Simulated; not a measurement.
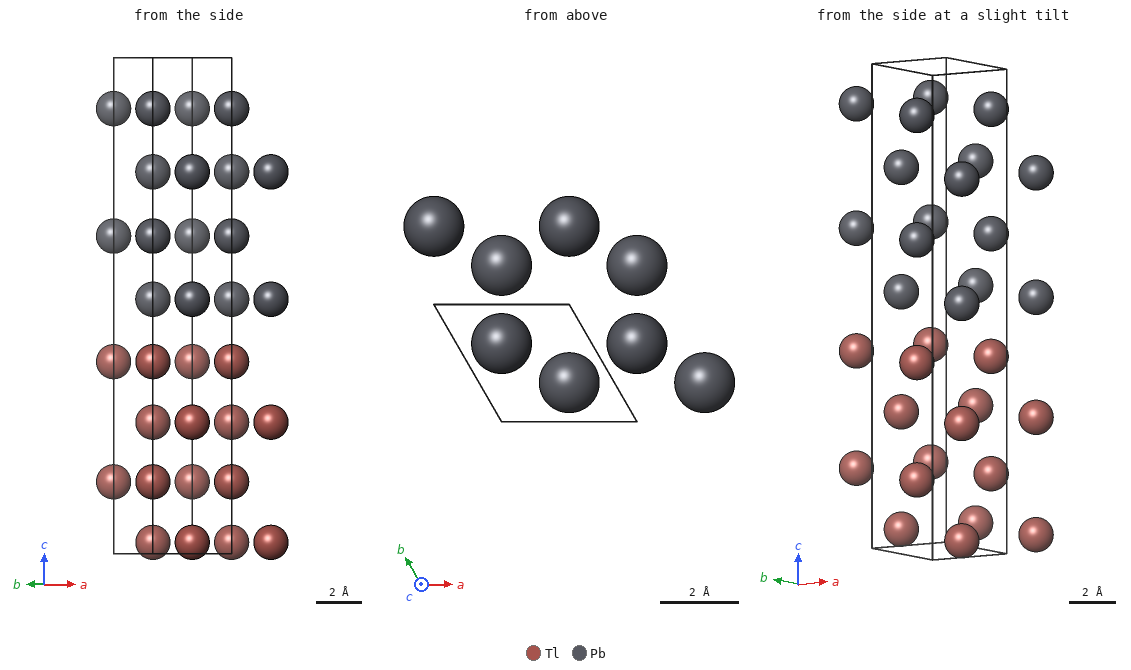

A spheres-only picture of a periodic stack of two materials, seen from the side, from above and from the side at a slight tilt; the box is the simulation cell in a reduced setting, and 2×2 cells are drawn in the plane (a layer on the cell's face shows at both ends).

What is joined to what, and on which faces?

Tl (0 0 1) (P6_3/mmc, 4 atoms) and Pb (0 0 1) (P6_3/mmc, 4 atoms).

Give the in-plane cell and the period of the stack.

The in-plane vectors are 3.50 and 3.50 Å long, those of Tl, to which Pb is strained; the stack repeats after 22.1 Å.

The atoms and the stacking vector were relaxed with DFT PBEsol, scalar-relativistic, plane waves, PAW, the in-plane cell held. The two parents, named as they started, are listed structures, not always the stable forms, and thin layers can change their stacking on relaxation.

Time and hardware: the PBEsol cell relaxation behind this (8 atoms in its input) took 2.6 min on one thread (processor not recorded). The program was a development build.
